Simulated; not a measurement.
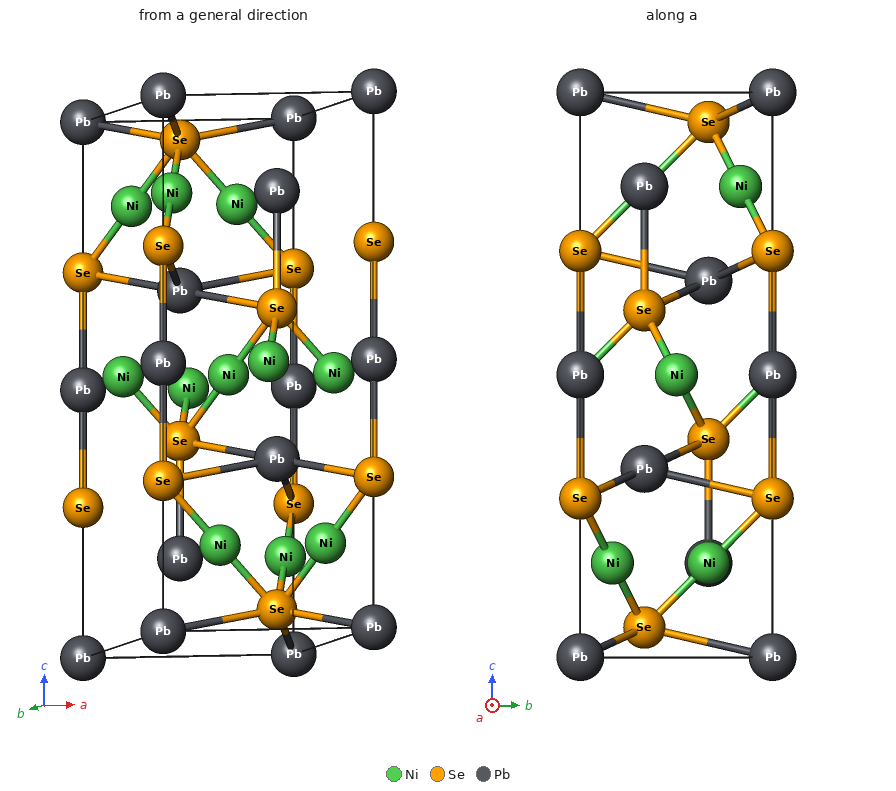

Ball-and-stick drawing of the structure, looking from a general direction and along the a axis. The lines enclose the conventional unit cell; boundary atoms appear with their images.

The lattice constants are a = 5.57 Å, b = 5.57 Å, c = 14.17 Å, α = 90.00°, β = 90.00°, γ = 120.00°.

What is the formula unit?

Answer. Ni₃Pb₂Se₂. The cell holds 9 Ni, 6 Pb, 6 Se, counting shared atoms by their share.

What kind of lattice is this?

Answer. Rhombohedral (trigonal R) lattice; the crystal system is trigonal.

Give the coordination environment of Ni.

Answer. Each Ni has two Se in a linear arrangement at about 2.3 Å. Not all metal-metal contacts are counted.

Describe the bonded network.

Answer. The bonds build a three-dimensional framework.

About the cell: it is a structure as deposited in the Crystallography Open Database, scaled to 97.7 % of the listed volume, and it is unrelaxed. It was run through an electronic-structure code as a DFT input.

The run behind this (7 atoms in its input) took 62 s (wall time) on 2 threads of Arm Neoverse V1, with a peak memory of 0.92 GiB. The host was shared, so the time is rough. The program was a development build.
